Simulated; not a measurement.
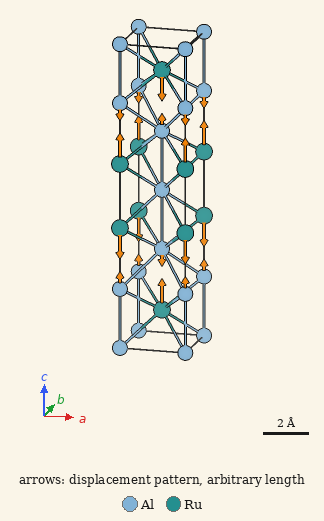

Phonons of crystalline Al$_{3}$Ru$_{2}$ at 0.98 times its rest volume, at the zone centre. The optical levels lie at 153 (×2), 194, 272 (×2), 281, 307 (×2), 374 (×2), 413, 415 cm⁻¹. One mode is drawn. The orange arrows are the displacements of the atoms (eigenvector over the root of the mass), of arbitrary overall length and sign. The picture is a ball-and-stick view of the conventional cell (2 times the calculation's cell), seen slightly off an axis. Lengths and directions refer to the drawn axes.

Theory: DFT LDA, scalar-relativistic, plane waves, PAW. Settings: plane-wave cutoff 420 eV; k-point mesh 16 × 16 × 16; occupations fermi dirac; smearing width 0.15 eV; no spin polarisation.

The frequencies depend somewhat on the k-mesh and the smearing.

Question: To which level does it belong?

Answer: The level at 194 cm⁻¹. This is the A₁g mode, optical level 2 of 8, counted from below, Raman-active by symmetry. The Al (2a) atoms stay at rest; all motion is along c; atoms of one kind move against one another, with no net shift of any sublattice; the kinetic energy is shared as Ru 94 %, Al 6 %.

Run time: the LDA phonon run behind this took 6.8 min (wall time) on 2 threads of Intel Xeon 6975P-C (Granite Rapids), with a peak memory of 3.2 GiB. Command: `dft run input.yaml --threads 2 --pin off --max-ram 6144MiB --backend cpu --events-out ev --progress --plain --runs-dir out`. The host was shared with other jobs. The program was a development build.
